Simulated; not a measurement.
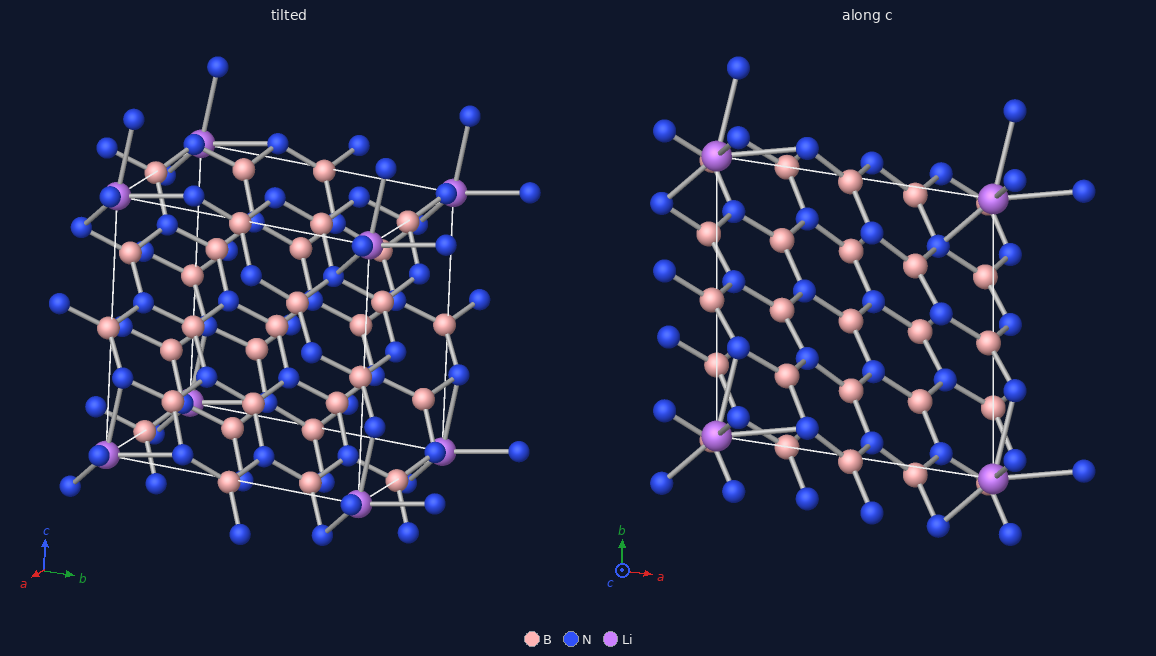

An orthographic ball-and-stick view of the structure, slightly off an axis and along the c axis. The lines enclose the simulation cell; boundary atoms appear with their images. A few atoms beyond the faces are included. Cell: a = 6.660 Å, b = 6.660 Å, c = 6.660 Å, α = 97.63°, β = 97.63°, γ = 97.63°.

In words:

- It has the composition LiB$_{16}$N$_{16}$.
- One cell contains 1 Li, 16 B, 16 N, 33 atoms in all.
- B bonds to three N in a trigonal planar arrangement at about 1.4 Å. The coordination shell of Li holds four N at about 2.0 to 2.1 Å.
- With all bonds counted the structure is a three-dimensional framework. Leaving out the bonds to Li, what remains is BN layers parallel to (111).

The model was built from a structure listed in the Materials Project, repeated into a supercell with a point defect put in. Later steps of the study changed the cell or its atoms. The atoms were relaxed in a fixed cell with DFT PBE+D3(BJ), scalar-relativistic, plane waves, PAW.

Time and hardware: a run of the PBE+D3(BJ) relaxation behind this (33 atoms in its input) took 26 s (wall time) on 4 threads of Arm Neoverse V1, with a peak memory of 0.8 GiB. The host was shared with other jobs. The program was a development build.
